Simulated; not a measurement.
# A two-dimensional sheet of TaS₂: a line through an energy map

Aim: follow the energy of a two-dimensional sheet of TaS₂ (3 atoms in the cell) along one coordinate, thickness: height of S3 above S1, all heights scaled alike, with the other held at lattice constant a of the sheet (both vectors scaled alike) = 3.477 Å.

Program: an electronic-structure code. Level of theory: DFT PBE+D3(BJ), scalar-relativistic, plane waves, PAW. These are calculated values, not measurements.

21 further runs of the same task are left out: 21 set aside as unsound or not needed.

## (1) The system as given

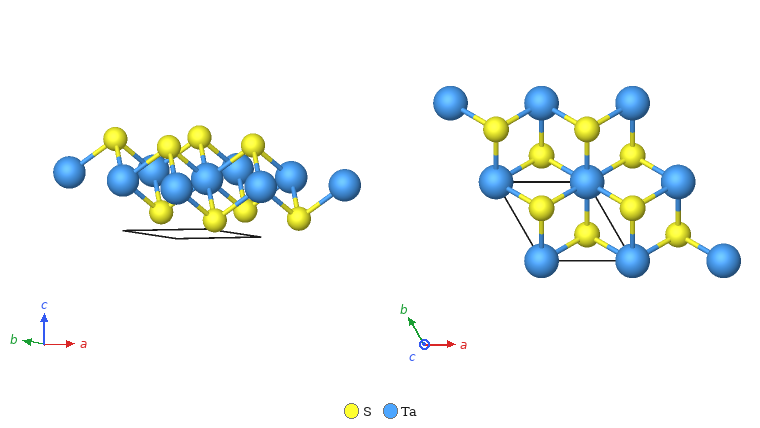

The starting structure, seen from the side (left, normal up) and from above (right) (sulfur yellow, tantalum blue; 2×2 surface cells, with atoms on the cell's edges repeated; the outline under the slab is one cell, and the vacuum is left out).

Structure file:

```
S Ta
1.0
     3.47700    0.00000    0.00000
    -1.73850    3.01117    0.00000
     0.00000    0.00000   32.18031
S Ta
2 1
Direct
  0.66667 0.33333 0.45455
  0.33333 0.66667 0.54545
  0.00000 0.00000 0.50000
```

This is the geometry of the first run shown, built on a cell relaxed beforehand with the same method.

## (2) Plan of the line

Atoms count from 1 in the order of the input.

The lattice constant and the thickness of a sheet are varied, nothing relaxed.

The axes are (1) lattice constant a of the sheet (both vectors scaled alike): 7 values from 3.210 to 3.477 Å; (2) thickness: height of S3 above S1, all heights scaled alike: 7 values from 2.925 to 3.246 Å.

Nothing else is relaxed. Points are written as (first, second).

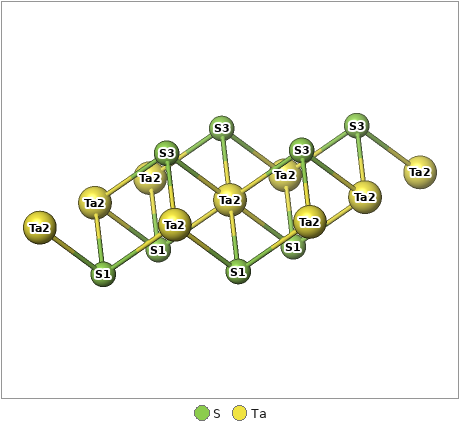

The geometry at (3.477 Å, 2.925 Å).

## (3) The run at (3.477 Å, 2.925 Å)

Along c the cell is not periodic, so the sheet has no images above or below.

Input file input.yaml:

```yaml
crystal:
  lattice:
    - [3.477, 0.0, 0.0]
    - [-1.7385, 3.011170329, 0.0]
    - [0.0, 0.0, 32.1803051422]
  atoms:
    - { symbol: S, position: [0.6666666667, 0.3333333333, 0.454552948] }
    - { symbol: Ta, position: [0.0, 0.0, 0.5] }
    - { symbol: S, position: [0.3333333333, 0.6666666667, 0.545447052] }
  periodic: [true, true, false]
basis:
  ecutwfc: 420
kpoints:
  mp_grid: { grid: [15, 15, 1] }
hamiltonian:
  xc: pbe
  dispersion: d3bj
scf:
  occupations: { method: gaussian, width: 0.1 }
output:
  forces: true
  stress: true
  eigenvalues: true
```

Command:

```
> dft run input.yaml --threads 1 --pin off --max-ram 3072MiB --backend cpu --events-out ev --progress --plain --runs-dir out
```

The program printed (excerpt; [...] marks lines left out):

```text
Warning: RAYON_NUM_THREADS=1 ignored (pool sized by the plan → 1); use --threads N
[...]
Pseudopotentials: kind: paw
Pseudopotential: S, paw, valence charge 6, recommended cutoff 420 eV (normal), S.paw
Pseudopotential: Ta, paw, valence charge 13, recommended cutoff 420 eV (normal), Ta.paw
Functional definition: PBE
[...]
Crystal: 3 atoms, lattice volume = 336.923 Å³
Basis set: ecut = 420 eV, 6569 PW (Γ), exchange–correlation on 48×48×432 points (8 copies of the dense FFT grid, shifted against one another)
Bands: 17, of which v1, the nominal top of the filled ones, is band 13 counted from 1 (12 counted from 0)
Symmetry: 12 space group operations
Space group: P-3m1 (ITA 164), of the structure as read, at distance tolerance 7.0e-5 Å
k-points: 27 of 225
[...]
SCF iter   1: F=—  HF=-11740.225564 eV  |F-HF|=—  |Δ(HF+E_count)|=         —  Δρ=1.12e-3  dr2=5.18e-3  ethr=1.77e-3  ⟨swp⟩=12.4  Hψ=4201  notcnv=0
[...]
SCF iter   6: F=-11740.225410 eV  HF=-11740.225410 eV  |F-HF|=5.03e-9  |Δ(HF+E_count)|=   1.84e-7  Δρ=1.71e-6  dr2=1.64e-8  ethr=4.00e-10  ⟨swp⟩=13.2  Hψ=3178  notcnv=0
[...]
SCF converged after 6 iterations
Free energy (F): -11740.225410 eV
[...]
E sigma→0 (E₀):  -11740.219675 eV
Entropy (-TS):   -0.011469 eV (-3.823 meV/atom)
Fermi energy:    -5.109974 eV
[...]
--- Forces (eV/Å), atoms counted from 1 ---
  atom   1  S      0.00000000    -0.00000000    -0.31572724
  atom   2  Ta     0.00000000     0.00000000     0.00000000
  atom   3  S      0.00000000     0.00000000     0.31572724
[...]
--- 2D stress c σ (N/m, compression-positive) ---
       -3.360605       0.000000       0.000000
        0.000000      -3.360605       0.000000
        0.000000       0.000000       0.000000
  P = ½ c Tr σ = -3.3606 N/m
--- Band table (eV; the first three rows and the last of 27) ---
  k-point 0: bands = ["-74.1598", "-40.6104", "-40.6104", "-40.5733", "-19.7209", "-18.1724", "-11.0488", "-9.3463", "-9.3463", "-7.5129", "-6.2024", "-6.2024", "-5.1950", "-5.1950", "-4.4134", "-1.1208", "-1.1208"]
[...]
```

It took 8.8 s on 1 thread of Arm Neoverse V1, shared host; peak memory 0.51 GiB.

From the log: work function 5.11 eV.

## (4) Point (3.477 Å, 2.978 Å)

input.yaml: that of step 3 with these lines changed.

```diff
@@ -6,5 +6,5 @@
   atoms:
-    - { symbol: S, position: [0.6666666667, 0.3333333333, 0.454552948] }
+    - { symbol: S, position: [0.6666666667, 0.3333333333, 0.453729463] }
     - { symbol: Ta, position: [0.0, 0.0, 0.5] }
-    - { symbol: S, position: [0.3333333333, 0.6666666667, 0.545447052] }
+    - { symbol: S, position: [0.3333333333, 0.6666666667, 0.546270537] }
   periodic: [true, true, false]
```

Command:

```
> dft run input.yaml --threads 1 --pin off --max-ram 3072MiB --backend cpu --events-out ev --progress --plain --runs-dir out
```

The program printed (excerpt; [...] marks lines left out):

```text
[...]
SCF converged after 6 iterations
Free energy (F): -11740.232018 eV
[...]
E sigma→0 (E₀):  -11740.226581 eV
Entropy (-TS):   -0.010875 eV (-3.625 meV/atom)
Fermi energy:    -5.129622 eV
[...]
--- Forces (eV/Å), atoms counted from 1 ---
  atom   1  S     -0.00000000    -0.00000000     0.06416538
  atom   2  Ta     0.00000000     0.00000000     0.00000000
  atom   3  S     -0.00000000     0.00000000    -0.06416538
[...]
--- 2D stress c σ (N/m, compression-positive) ---
       -4.292072      -0.000000       0.000000
        0.000000      -4.292072       0.000000
        0.000000       0.000000       0.000000
  P = ½ c Tr σ = -4.2921 N/m
--- Band table (eV; the first three rows and the last of 27) ---
  k-point 0: bands = ["-74.2058", "-40.6430", "-40.6430", "-40.6057", "-19.6382", "-18.1743", "-11.0320", "-9.2070", "-9.2070", "-7.5400", "-6.1690", "-6.1690", "-5.1673", "-5.1673", "-4.5061", "-1.2501", "-1.2501"]
[...]
```

Wall time 8.7 s (1 thread of Arm Neoverse V1, shared host); peak memory 0.51 GiB.

This gives work function 5.13 eV.

## (5) Grid point (3.477 Å, 3.032 Å)

input.yaml: that of step 4 with these lines changed.

```diff
@@ -6,5 +6,5 @@
   atoms:
-    - { symbol: S, position: [0.6666666667, 0.3333333333, 0.453729463] }
+    - { symbol: S, position: [0.6666666667, 0.3333333333, 0.4528904405] }
     - { symbol: Ta, position: [0.0, 0.0, 0.5] }
-    - { symbol: S, position: [0.3333333333, 0.6666666667, 0.546270537] }
+    - { symbol: S, position: [0.3333333333, 0.6666666667, 0.5471095595] }
   periodic: [true, true, false]
```

Command:

```
> dft run input.yaml --threads 1 --pin off --max-ram 3072MiB --backend cpu --events-out ev --progress --plain --runs-dir out
```

The program printed (excerpt; [...] marks lines left out):

```text
Warning: RAYON_NUM_THREADS=1 ignored (pool sized by the plan → 1); use --threads N
[...]
[... 4 set-up lines as earlier in the session ...]
[...]
Crystal: 3 atoms, lattice volume = 336.923 Å³
Basis set: ecut = 420 eV, 6569 PW (Γ), exchange–correlation on 48×48×432 points (8 copies of the dense FFT grid, shifted against one another)
Bands: 17, of which v1, the nominal top of the filled ones, is band 13 counted from 1 (12 counted from 0)
[... 2 set-up lines as earlier in the session ...]
k-points: 27 of 225
[...]
SCF iter   1: F=—  HF=-11740.217846 eV  |F-HF|=—  |Δ(HF+E_count)|=         —  Δρ=9.67e-4  dr2=4.01e-3  ethr=1.77e-3  ⟨swp⟩=12.3  Hψ=4164  notcnv=0
[...]
SCF iter   6: F=-11740.218407 eV  HF=-11740.218407 eV  |F-HF|=3.75e-8  |Δ(HF+E_count)|=   5.06e-7  Δρ=9.52e-7  dr2=2.44e-9  ethr=2.91e-10  ⟨swp⟩=9.1  Hψ=3219  notcnv=0
[...]
SCF converged after 6 iterations
Free energy (F): -11740.218407 eV
[...]
E sigma→0 (E₀):  -11740.213369 eV
Entropy (-TS):   -0.010077 eV (-3.359 meV/atom)
Fermi energy:    -5.149371 eV
[...]
--- Forces (eV/Å), atoms counted from 1 ---
  atom   1  S     -0.00000000    -0.00000000     0.43774003
  atom   2  Ta     0.00000000     0.00000000     0.00000000
  atom   3  S     -0.00000000     0.00000000    -0.43774003
[...]
--- 2D stress c σ (N/m, compression-positive) ---
       -5.160043       0.000000       0.000000
        0.000000      -5.160043       0.000000
        0.000000       0.000000       0.000000
  P = ½ c Tr σ = -5.1600 N/m
--- Band table (eV; the first three rows and the last of 27) ---
  k-point 0: bands = ["-74.2511", "-40.6753", "-40.6753", "-40.6377", "-19.5550", "-18.1728", "-11.0148", "-9.0665", "-9.0665", "-7.5668", "-6.1322", "-6.1322", "-5.1395", "-5.1395", "-4.5980", "-1.3771", "-1.3771"]
[...]
```

It took 9 s on 1 thread of Arm Neoverse V1, shared host; peak memory 0.51 GiB.

Read from this run: work function 5.15 eV.

## (6) Grid point (3.477 Å, 3.085 Å)

input.yaml: that of step 5 with these lines changed.

```diff
@@ -6,5 +6,5 @@
   atoms:
-    - { symbol: S, position: [0.6666666667, 0.3333333333, 0.4528904405] }
+    - { symbol: S, position: [0.6666666667, 0.3333333333, 0.4520669555] }
     - { symbol: Ta, position: [0.0, 0.0, 0.5] }
-    - { symbol: S, position: [0.3333333333, 0.6666666667, 0.5471095595] }
+    - { symbol: S, position: [0.3333333333, 0.6666666667, 0.5479330445] }
   periodic: [true, true, false]
```

Command:

```
> dft run input.yaml --threads 1 --pin off --max-ram 3072MiB --backend cpu --events-out ev --progress --plain --runs-dir out
```

The program printed (excerpt; [...] marks lines left out):

```text
[...]
SCF converged after 6 iterations
Free energy (F): -11740.185773 eV
[...]
E sigma→0 (E₀):  -11740.181159 eV
Entropy (-TS):   -0.009228 eV (-3.076 meV/atom)
Fermi energy:    -5.169127 eV
[...]
--- Forces (eV/Å), atoms counted from 1 ---
  atom   1  S     -0.00000000    -0.00000000     0.79166017
  atom   2  Ta    -0.00000000     0.00000000     0.00000000
  atom   3  S     -0.00000000     0.00000000    -0.79166017
[...]
--- 2D stress c σ (N/m, compression-positive) ---
       -5.933952       0.000000       0.000000
        0.000000      -5.933952       0.000000
        0.000000       0.000000       0.000000
  P = ½ c Tr σ = -5.9340 N/m
--- Band table (eV; the first three rows and the last of 27) ---
  k-point 0: bands = ["-74.2933", "-40.7053", "-40.7053", "-40.6676", "-19.4739", "-18.1681", "-10.9976", "-8.9296", "-8.9296", "-7.5922", "-6.0936", "-6.0936", "-5.1123", "-5.1123", "-4.6857", "-1.4968", "-1.4968"]
[...]
```

Run time: 9 s. Hardware: 1 thread of Arm Neoverse V1, shared host; peak memory 0.51 GiB.

From the log: work function 5.17 eV.

## (7) The run at (3.477 Å, 3.192 Å)

input.yaml: that of step 6 with these lines changed.

```diff
@@ -6,5 +6,5 @@
   atoms:
-    - { symbol: S, position: [0.6666666667, 0.3333333333, 0.4520669555] }
+    - { symbol: S, position: [0.6666666667, 0.3333333333, 0.4504044479] }
     - { symbol: Ta, position: [0.0, 0.0, 0.5] }
-    - { symbol: S, position: [0.3333333333, 0.6666666667, 0.5479330445] }
+    - { symbol: S, position: [0.3333333333, 0.6666666667, 0.5495955521] }
   periodic: [true, true, false]
```

Command:

```
> dft run input.yaml --threads 1 --pin off --max-ram 3072MiB --backend cpu --events-out ev --progress --plain --runs-dir out
```

The program printed (excerpt; [...] marks lines left out):

```text
[...]
SCF converged after 6 iterations
Free energy (F): -11740.064472 eV
[...]
E sigma→0 (E₀):  -11740.060474 eV
Entropy (-TS):   -0.007996 eV (-2.665 meV/atom)
Fermi energy:    -5.212194 eV
[...]
--- Forces (eV/Å), atoms counted from 1 ---
  atom   1  S      0.00000000    -0.00000000     1.46612032
  atom   2  Ta     0.00000000     0.00000000     0.00000000
  atom   3  S      0.00000000     0.00000000    -1.46612032
[...]
--- 2D stress c σ (N/m, compression-positive) ---
       -7.271795       0.000000       0.000000
        0.000000      -7.271795       0.000000
        0.000000       0.000000       0.000000
  P = ½ c Tr σ = -7.2718 N/m
--- Band table (eV; the first three rows and the last of 27) ---
  k-point 0: bands = ["-74.3713", "-40.7606", "-40.7606", "-40.7228", "-19.3131", "-18.1499", "-10.9626", "-8.6575", "-8.6575", "-7.6408", "-6.0095", "-6.0095", "-5.0581", "-5.0581", "-4.8553", "-1.7238", "-1.7238"]
[...]
```

Run time: 8.9 s. Hardware: 1 thread of Arm Neoverse V1, shared host; peak memory 0.51 GiB.

Read from this run: work function 5.21 eV.

## (8) Point (3.477 Å, 3.246 Å)

Input file input.yaml:

```yaml
crystal:
  lattice:
    - [3.477, 0.0, 0.0]
    - [-1.7385, 3.011170329, 0.0]
    - [0.0, 0.0, 32.1803051422]
  atoms:
    - { symbol: S, position: [0.6666666667, 0.3333333333, 0.4495654254] }
    - { symbol: Ta, position: [0.0, 0.0, 0.5] }
    - { symbol: S, position: [0.3333333333, 0.6666666667, 0.5504345746] }
  periodic: [true, true, false]
basis:
  ecutwfc: 420
kpoints:
  mp_grid: { grid: [15, 15, 1] }
hamiltonian:
  xc: pbe
  dispersion: d3bj
scf:
  occupations: { method: gaussian, width: 0.1 }
output:
  forces: true
  stress: true
  eigenvalues: true
  write_density: true
  write_potential: true
  elf: true
  volumetric_format: npy
```

Command:

```
> dft run input.yaml --threads 1 --pin off --max-ram 3072MiB --backend cpu --events-out ev --progress --plain --runs-dir out
```

The program printed (excerpt; [...] marks lines left out):

```text
Warning: RAYON_NUM_THREADS=1 ignored (pool sized by the plan → 1); use --threads N
[...]
[... 4 set-up lines as earlier in the session ...]
[...]
Crystal: 3 atoms, lattice volume = 336.923 Å³
Basis set: ecut = 420 eV, 6569 PW (Γ), exchange–correlation on 48×48×432 points (8 copies of the dense FFT grid, shifted against one another)
Bands: 17, of which v1, the nominal top of the filled ones, is band 13 counted from 1 (12 counted from 0)
[... 2 set-up lines as earlier in the session ...]
k-points: 27 of 225
[...]
SCF iter   1: F=—  HF=-11739.974563 eV  |F-HF|=—  |Δ(HF+E_count)|=         —  Δρ=7.73e-4  dr2=2.06e-3  ethr=1.77e-3  ⟨swp⟩=12.1  Hψ=4051  notcnv=0
[...]
SCF iter   6: F=-11739.976659 eV  HF=-11739.976659 eV  |F-HF|=4.51e-8  |Δ(HF+E_count)|=   2.16e-7  Δρ=1.30e-6  dr2=5.78e-9  ethr=4.00e-10  ⟨swp⟩=20.2  Hψ=5223  notcnv=0
[...]
WARN: The output density's exchange-correlation potential varies sharply where the density is thin. Do not read a vacuum level from v_tot or v_xc, or from such a field of the output density. On a cell that repeats whose density bears no net charge and no dipole along the vacuum's axis use [...]
SCF converged after 6 iterations
Free energy (F): -11739.976659 eV
[...]
E sigma→0 (E₀):  -11739.972798 eV
Entropy (-TS):   -0.007721 eV (-2.574 meV/atom)
Fermi energy:    -5.235880 eV
[...]
--- Forces (eV/Å), atoms counted from 1 ---
  atom   1  S     -0.00000000    -0.00000000     1.78343234
  atom   2  Ta     0.00000000     0.00000000     0.00000000
  atom   3  S     -0.00000000     0.00000000    -1.78343234
[...]
--- 2D stress c σ (N/m, compression-positive) ---
       -7.843664      -0.000000       0.000000
        0.000000      -7.843664       0.000000
        0.000000       0.000000       0.000000
  P = ½ c Tr σ = -7.8437 N/m
--- Band table (eV; the first three rows and the last of 27) ---
  k-point 0: bands = ["-74.4083", "-40.7872", "-40.7872", "-40.7493", "-19.2339", "-18.1372", "-10.9457", "-8.5235", "-8.5235", "-7.6643", "-5.9652", "-5.9652", "-5.0325", "-5.0325", "-4.9382", "-1.8319", "-1.8319"]
[...]
```

It took 12 s on 1 thread of Arm Neoverse V1, shared host; peak memory 0.51 GiB.

This gives work function 5.24 eV.

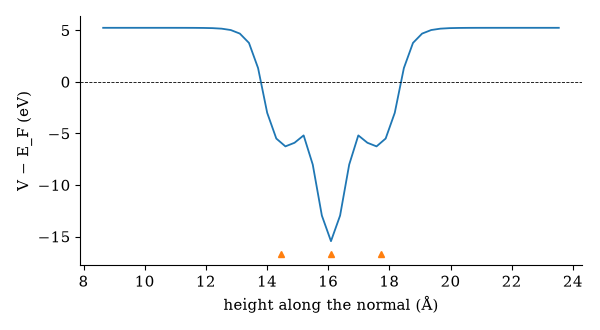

Plane-averaged electrostatic potential energy of an electron across the slab, counted from the Fermi level; triangles mark the atomic planes. The flat parts are the vacuum levels.

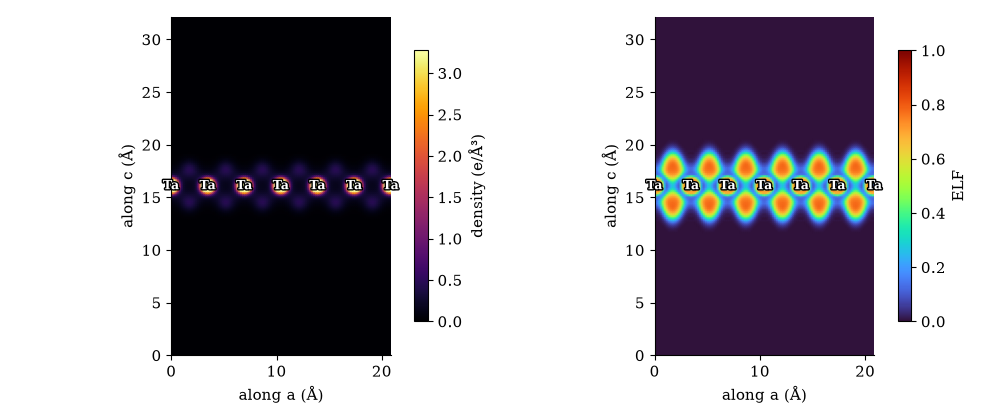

Density (left) and ELF (right) in a lattice plane of the grid's cell (edges 3.48 and 32.18 Å, at 0.000 of the third edge), which holds Ta. Only atoms in the plane are labelled; the density scale stops at 3.28 e/Å³. Both are smooth fields of the valence electrons: close to the nuclei they are not physical.

The highest ELF values outside the cores: 0.94 beside S, off the lines to its neighbours, 0.9 Å from S.

## (9) Variant: symmetry.detect false

input.yaml: that of step 8 with these lines changed.

```diff
@@ -10,2 +10,3 @@
   periodic: [true, true, false]
+  symmetry: { detect: false }
 basis:
@@ -21,7 +22,3 @@
   forces: true
+  eigenvalues: true
   stress: true
-  eigenvalues: true
-  write_density: true
-  write_potential: true
-  elf: true
-  volumetric_format: npy
```

Command:

```
> dft run input.yaml --threads 1 --pin off --max-ram 3072MiB --backend cpu --events-out ev --progress --plain --runs-dir out
```

The program printed (excerpt; [...] marks lines left out):

```text
Warning: RAYON_NUM_THREADS=1 ignored (pool sized by the plan → 1); use --threads N
[...]
[... 4 set-up lines as earlier in the session ...]
[...]
Crystal: 3 atoms, lattice volume = 336.923 Å³
Basis set: ecut = 420 eV, 6569 PW (Γ), exchange–correlation on 48×48×432 points (8 copies of the dense FFT grid, shifted against one another)
Bands: 17, of which v1, the nominal top of the filled ones, is band 13 counted from 1 (12 counted from 0)
Symmetry: 1 space group operations
k-points: 113 of 225 (time reversal used)
[...]
SCF iter   1: F=—  HF=-11739.974563 eV  |F-HF|=—  |Δ(HF+E_count)|=         —  Δρ=7.76e-4  dr2=2.07e-3  ethr=1.77e-3  ⟨swp⟩=12.2  Hψ=17190  notcnv=0
[...]
SCF iter   6: F=-11739.976659 eV  HF=-11739.976659 eV  |F-HF|=4.81e-8  |Δ(HF+E_count)|=   2.11e-7  Δρ=1.35e-6  dr2=6.32e-9  ethr=4.00e-10  ⟨swp⟩=12.2  Hψ=12765  notcnv=0
[...]
SCF converged after 6 iterations
Free energy (F): -11739.976659 eV
[...]
E sigma→0 (E₀):  -11739.972798 eV
Entropy (-TS):   -0.007721 eV (-2.574 meV/atom)
Fermi energy:    -5.235880 eV
[...]
--- Forces (eV/Å), atoms counted from 1 ---
  atom   1  S      0.00000024    -0.00000010     1.78343375
  atom   2  Ta    -0.00000002    -0.00000003    -0.00000010
  atom   3  S     -0.00000022     0.00000030    -1.78343373
[...]
--- 2D stress c σ (N/m, compression-positive) ---
       -7.843671       0.000001       0.000000
        0.000001      -7.843669       0.000000
        0.000000       0.000000       0.000000
  P = ½ c Tr σ = -7.8437 N/m
--- Band table (eV; the first three rows and the last of 113) ---
  k-point 0: bands = ["-74.4083", "-40.7872", "-40.7872", "-40.7493", "-19.2339", "-18.1372", "-10.9457", "-8.5235", "-8.5235", "-7.6643", "-5.9652", "-5.9652", "-5.0325", "-5.0325", "-4.9382", "-1.8319", "-1.8319"]
[...]
```

It took 53 s on 1 thread of Arm Neoverse V1, shared host; peak memory 0.84 GiB.

| run | ending | energy change | gap (eV) | force (eV/Å) | cycles | time |
| --- | --- | --- | --- | --- | --- | --- |
| step 8 | converged | 0 | 0.00 | 1.78 | 6 | 12 s |
| variant | converged | 0.0 meV/atom | 0.00 | 1.78 | 6 | 53 s |

Energy and cycle count are those of the reference, so the change (use of symmetry) left the result and the number of cycles as they were.

## (10) What came out

| thickness: height of S3 above S1, all heights scaled alike (Å) | step | energy (meV/atom) | slope (meV/atom per Å) | work function of the top face (eV) |
| --- | --- | --- | --- | --- |
| 2.925 | 3 | 2.2 | −105 | 5.110 |
| 2.978 | 4 | 0 | 21 | 5.130 |
| 3.032 | 5 | 4.5 | 146 | 5.149 |
| 3.085 | 6 | 15 | 264 | 5.169 |
| 3.139 | – | 33 | 380 | 5.190 |
| 3.192 | 7 | 56 | 489 | 5.212 |
| 3.246 | 8 | 85 | 594 | 5.236 |

Energies count from the lowest point of the line. Rows without a step come from runs not printed here or follow by symmetry. Slopes come from the forces (and the stress, where the cell changes), not from differences of energies.

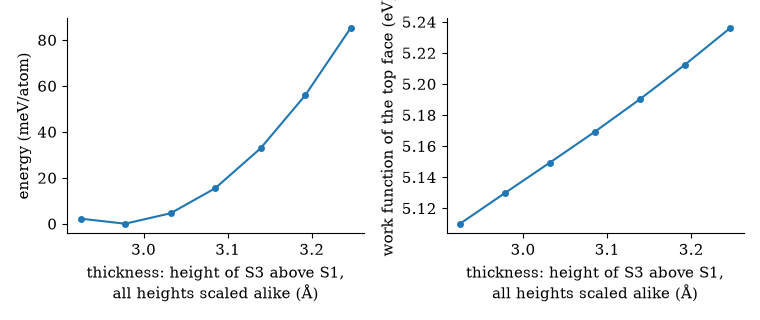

Energy and work function of the top face along the line.

| run | outcome |
| --- | --- |
| step 9, run with symmetry.detect false (against step 8) | 0.0 meV/atom |

The lowest point of the line is at 2.978 Å. Energies and slopes round the minimum, fitted together, put the minimum at 2.9689 Å, with a curvature of about 2400 meV/atom per Å². The highest point computed, at 3.246 Å, lies 85 meV/atom above the lowest. This is one cut through a surface in two coordinates; the map's lowest point lies off it. The runs treat Ta without spin-orbit coupling. The final runs have no spin polarisation, so no magnetic state was tried and one may lie lower.
